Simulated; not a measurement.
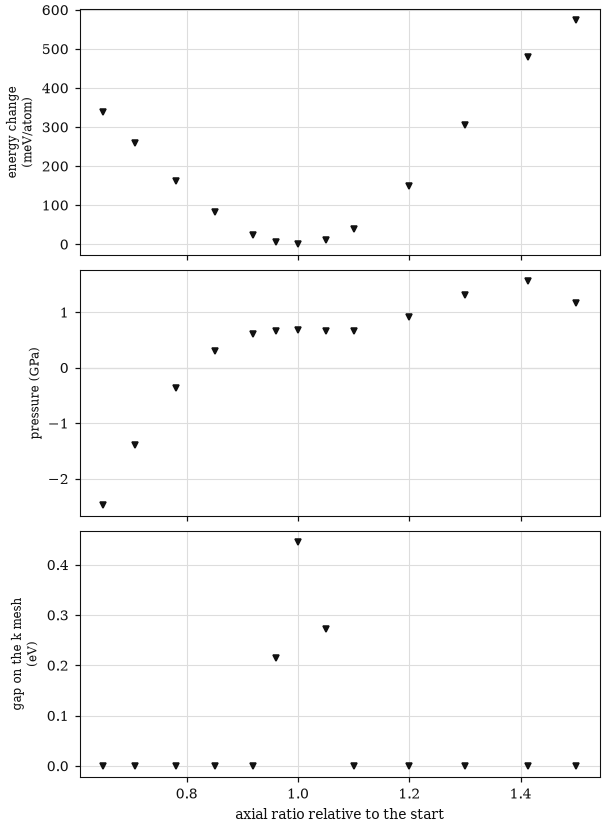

The figure shows the energy change, pressure and gap on the k mesh against relative axial ratio for Ge, space group Fd-3m (No. 227).

Starting cell:
```xyz
2
Lattice="0.0000 2.8288 2.8288 2.8288 0.0000 2.8288 2.8288 2.8288 0.0000" Properties=species:S:1:pos:R:3 pbc="T T T"
Ge    2.8288    2.8288    2.8288
Ge    4.2432    4.2432    4.2432
```

Computed with an electronic-structure code: deformation of a crystal at fixed volume, lengths along the axis scaled against those across it, fractional coordinates fixed, by plane-wave density functional theory with PAW datasets, free energies less that of the undisturbed cell, pressure positive in compression; scalar-relativistic. Level: r2SCAN, no spin polarisation.

wave cutoff 500 eV; k mesh 12×12×12; occupations Gaussian; smearing width 0.05 eV; k shift (0, 0, 0) (mesh steps); start as given; path tetragonal; axis direction (0, 0, 1) (Cartesian unit vector).

**At which relative axial ratio is the energy change least?**

The lowest computed point is at relative axial ratio 1.000 (0 meV/atom).

**Read off the course of the pressure.**

It goes from −2.475 GPa at relative axial ratio 0.650 to 1.169 GPa at 1.500, not monotonically, with a high of 1.557 GPa at 1.414, and changes sign near 0.82.

**How does the gap on the k mesh respond?**

It is closed at 10 of the 13 points and is largest, 0.445 eV, at 1.000.

Keep in mind: gap closes along the scan on a mesh chosen for the insulator; reference crystal is not relaxed.

Time and hardware: 13 of the runs behind this (r2SCAN single point; inputs of 2 atoms) took 3.6 to 8.7 s of wall time each (median 6.8 s), on one thread of Intel Xeon 6975P-C (Granite Rapids). Launch command: `dft run input.yaml --threads 1 --pin off --max-ram 2560MiB --backend cpu --events-out ev --progress --plain --runs-dir out`. The hosts were shared, so the times are rough. The program was a development build.
